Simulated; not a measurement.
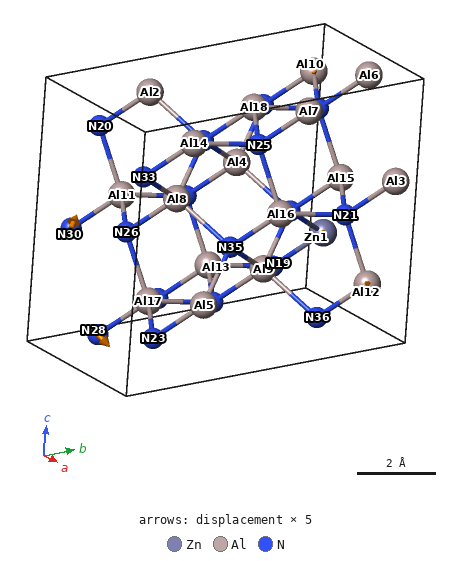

This is a relaxation of a defect cell of composition Al$_{17}$ZnN$_{18}$. The starting structure is drawn; orange arrows show the displacements, magnified 5 times.

The picture is a ball-and-stick view of the cell of the calculation, seen slightly off an axis.

All numbers below come from DFT PBEsol, scalar-relativistic, plane waves, PAW. (plane-wave cutoff 420 eV; k-point mesh 2 × 2 × 2; occupations gaussian; smearing width 0.02 eV; mesh shifted by (0.5, 0.5, 0.5); collinear spin; atoms relaxed in a fixed cell; force threshold 0.03 eV/Å; at most 40 steps)

### Atoms of which element are displaced furthest, and by how much?

Nitrogen: up to 0.12 Å, against 0.02 Å for aluminium.

### What happened in the run?

The atom that moves furthest is an N atom (0.12 Å along [−1 −1 −1]). Largest moves by element: N 0.12 Å, Al 0.02 Å, Zn 0.02 Å. The cell doesn't change. Among the contacts that change: N–Zn 1.904 → 2.039 Å, N–Zn 1.892 → 1.979 Å, Al–N 1.892 → 1.861 Å, Al–N 1.904 → 1.886 Å. Among the angles between lasting bonds that change: N–Al–N 108.1° → 104.0°, Zn–N–Al 108.1° → 104.5°, Zn–N–Al 108.1° → 104.8°. Over 4 geometry steps the energy falls by 0.349 eV per cell of the calculation. Largest force component: 1.9 eV/Å at the start, 0.023 eV/Å at the end. The run took 21 s on 8 threads of Arm Neoverse V2, on a shared host, peak memory 1.1 GiB.

Limits of the set-up: the k-point mesh may be coarse for a cell with partly filled bands; the periodic images lie only 7.3 Å apart, so the values are limited by the cell's size.
